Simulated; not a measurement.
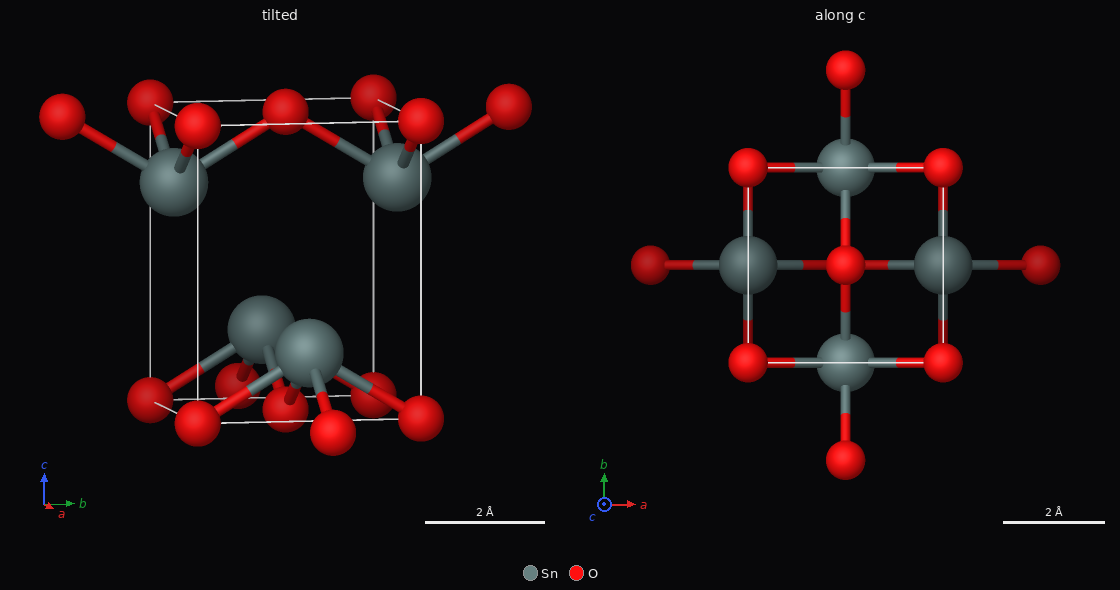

Crystal structure, ball-and-stick style, seen slightly off an axis and along the c axis. One conventional unit cell is framed, with atoms on its boundary repeated. A few atoms beyond the faces are included. Cell: a = 3.87 Å, b = 3.87 Å, c = 5.07 Å, α = 90.00°, β = 90.00°, γ = 90.00°.

Starting structure: a structure as deposited in the Crystallography Open Database. Earlier steps of the study may have refined or changed the cell and positions. It went into a calculation with the program.

### State composition, symmetry and coordination.

The structure is one of SnO. Space group P4/nmm (No. 129), lattice primitive tetragonal. In the cell are 2 Sn, 2 O, which makes 2 formula units. The Sn atoms are each bonded to four O at about 2.3 Å. The O atoms are each bonded to four Sn in a distorted tetrahedral arrangement at about 2.3 Å. The contacts within bonding distance build SnO layers parallel to (001).

Calculation details: DFT r2SCAN, scalar-relativistic, plane waves, PAW; plane-wave cutoff 500 eV, the zone sampled with 10×10×8 points, Gaussian smearing of 0.02 eV, no spin polarisation.

### What is the band gap, if any?

A semiconductor at this level, with a gap of 0.67 eV, indirect.

### What net charge does each kind of atom have (Bader)?

Sn +1.33 e; O -1.33 e.

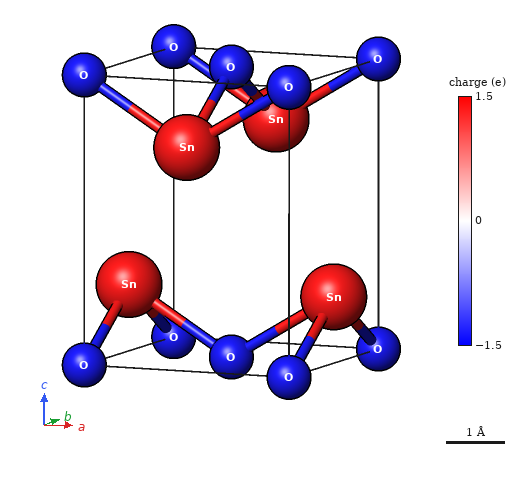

The atoms coloured by those charges. The run's cell of 4 atoms is drawn.

### Can this geometry be taken as optimised?

No. The largest force is 0.50 eV/Å, on Sn. The pressure is -3.8 GPa, so the cell would contract.

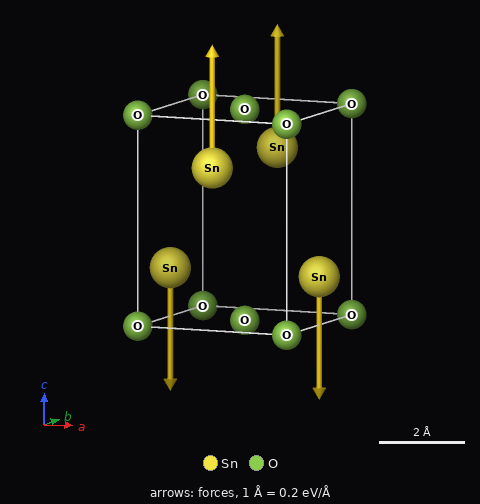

The forces as arrows. The run's cell of 4 atoms is drawn.

Time and hardware: the r2SCAN single point behind this (4 atoms in its input) needed 56 s of wall time on one thread of Intel Xeon 6975P-C (Granite Rapids), with a peak memory of 0.79 GiB. Command: `dft run input.yaml --threads 1 --pin off --max-ram 2560MiB --backend cpu --events-out ev --progress --plain --runs-dir out`. The host was shared with other jobs. The program was a development build.
